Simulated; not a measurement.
# Calculations on Au

### Relaxation

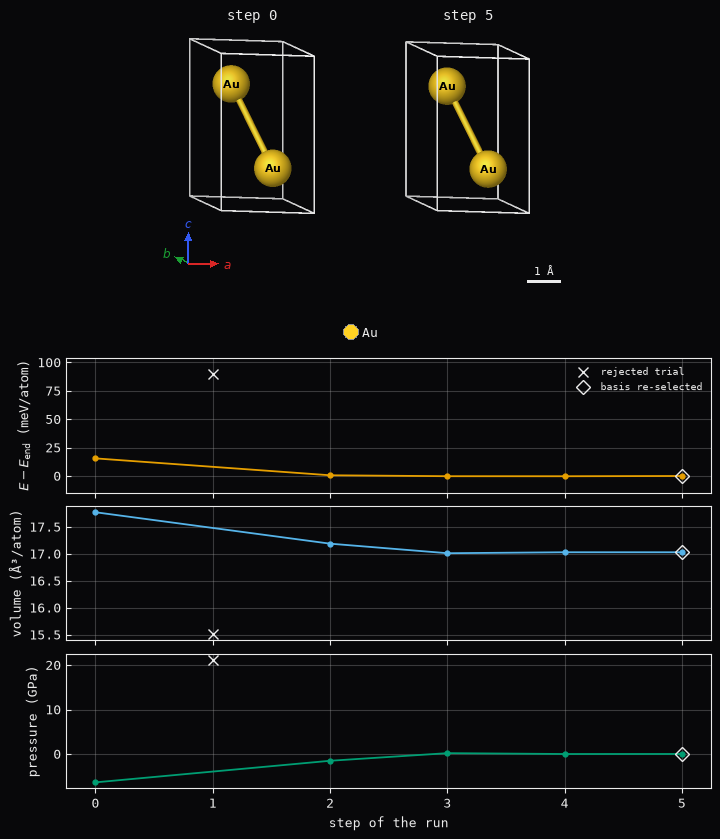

First and last geometry of a relaxation of a crystal of Au (set up in P6_3/mmc), with the history of the run. Style: ball-and-stick. Shown: the cell of the calculation, slightly off an axis.

Computed with DFT PBEsol, scalar-relativistic, plane waves, PAW. Settings: plane-wave cutoff 420 eV; k-point mesh 18 × 18 × 10; occupations gaussian; smearing width 0.1 eV; no spin polarisation; cell and atoms relaxed; force threshold 0.005 eV/Å; at most 80 steps.

Read the history and describe the run.

Answer. It converged. No atom moves by more than 0.005 Å relative to the cell. Cell: a = b 2.900 → 2.865 Å (−1.2 %), c 4.880 → 4.791 Å (−1.8 %). Volume −4.2 %. Near-neighbour distances that change, for instance: Au–Au 2.959 → 2.911 Å, Au–Au 2.900 → 2.865 Å. The space group stays P6_3/mmc (No. 194). The energy falls by 15.5 meV per atom in 3 accepted moves (5 points after the start). All forces vanish by symmetry, so only the cell relaxes. The pressure goes from −6.38 to 0.01 GPa. The line search rejected the trial step at point 1 of the run, counted from 0. At 1 point the geometry stayed and the basis and grid were re-selected for the new cell (energy shift of 0.2 meV per atom at most each time).

### Scan

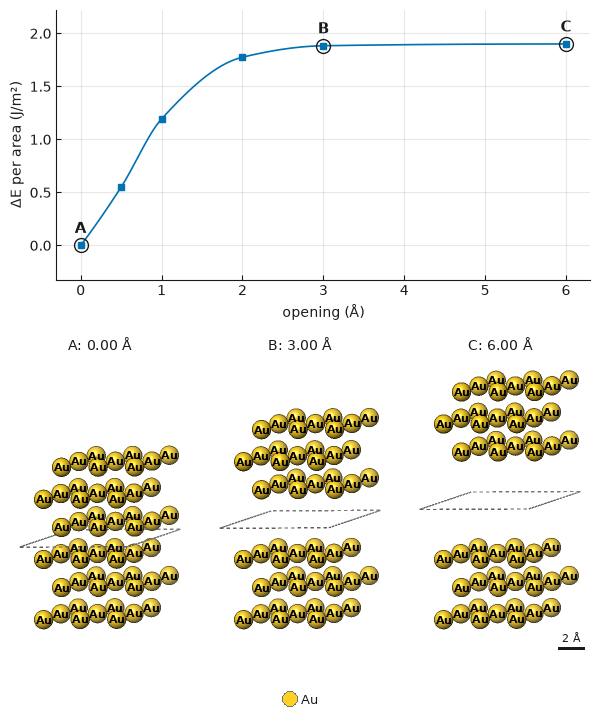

Energy scan for solid Au (P6_3/mmc), in which the crystal is pulled apart rigidly along the normal of the (0 0 1) plane of the conventional cell, at a cut between a plane of Au below and one of Au above, 2.40 Å apart. One cut stands in each cell, which starts 9.6 Å high; nothing is relaxed, and the dashed outline marks the cut. The lettered frames are marked on the plot. The picture is a spheres-only view of the layers on both sides of the cut, seen from the side, nearly along the cut plane.

Level of theory: DFT PBEsol, scalar-relativistic, plane waves, PAW. Settings: plane-wave cutoff 420 eV; k-point mesh 24 × 24 × 6; occupations gaussian; smearing width 0.15 eV; no spin polarisation. Energies (free energies at the smearing named) are counted from the relaxed crystal.

### Describe the profile.

At the widest opening, 6.00 Å, the energy has risen by 1.900 J/m², where the curve has levelled off: this is the ideal work of separation, the sum of the two unrelaxed surface energies of a slab 9.6 Å thick. The steepest rise lies between 0.50 Å and 1.00 Å, with a mean traction of about 13 GPa.

The computed points:

```tsv
opening (Å)	ΔE per area (J/m²)
0.00	0.000
0.50	0.551
1.00	1.193
2.00	1.775
3.00	1.883
6.00	1.900
```

### Scan

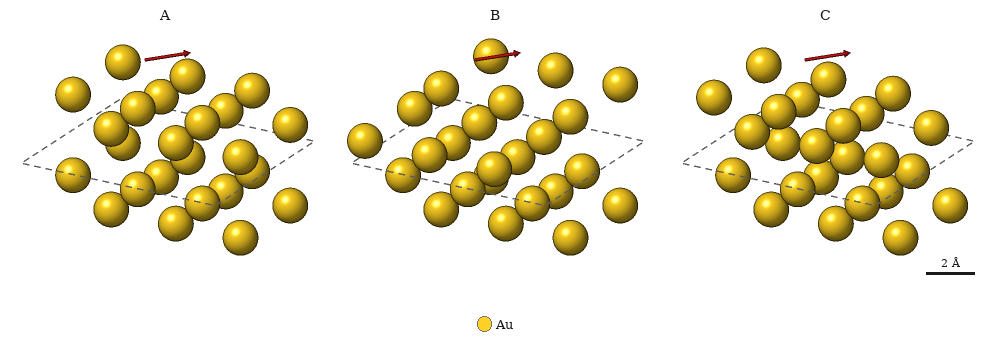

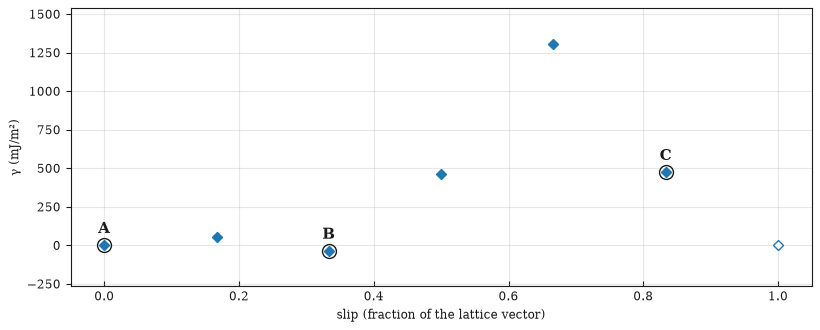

Energy scan for crystalline Au (P6_3/mmc), in which the crystal above a cut along the (0 0 1) plane of the conventional cell (between a plane of Au below and one of Au above, 2.40 Å apart) is slid rigidly by fractions of an in-plane lattice vector 4.96 Å long (a generalised stacking fault). One cut stands in each cell, which starts 9.6 Å high; nothing is relaxed, and the dashed outline marks the cut, the arrow on top the direction of slip. The lettered frames are marked on the plot. Hollow markers are points alike by symmetry, not computed again. Style: spheres-only. Shown: the layers on both sides of the cut, obliquely from above.

Theory: DFT PBEsol, scalar-relativistic, plane waves, PAW. Set-up: plane-wave cutoff 420 eV; k-point mesh 24 × 24 × 6; occupations gaussian; smearing width 0.15 eV; no spin polarisation. Energies (free energies at the smearing named) are counted from the relaxed crystal.

What does the scan show?

The curve starts and ends at zero, since a full lattice vector restores the crystal. Its highest computed point is 1309 mJ/m² at slip 0.667. The points are too sparse to place its extrema closely. Relaxation across the fault would lower the values.

Wall times, where recorded: PBEsol cell relaxation (2 atoms), 46 s on one thread of Intel Xeon Platinum 8259CL (Skylake/Cascade Lake); PBEsol single point (11 runs, 4 atoms), 17 to 80 s each on 2 threads of Arm Neoverse V1. Launch command of the longest: `dft run input.yaml --threads 2 --pin off --max-ram 5120MiB --backend cpu --events-out ev --progress --plain --runs-dir out`. Each time covers all that its run computed. The hosts were shared, so the times are rough. The program was a development build.
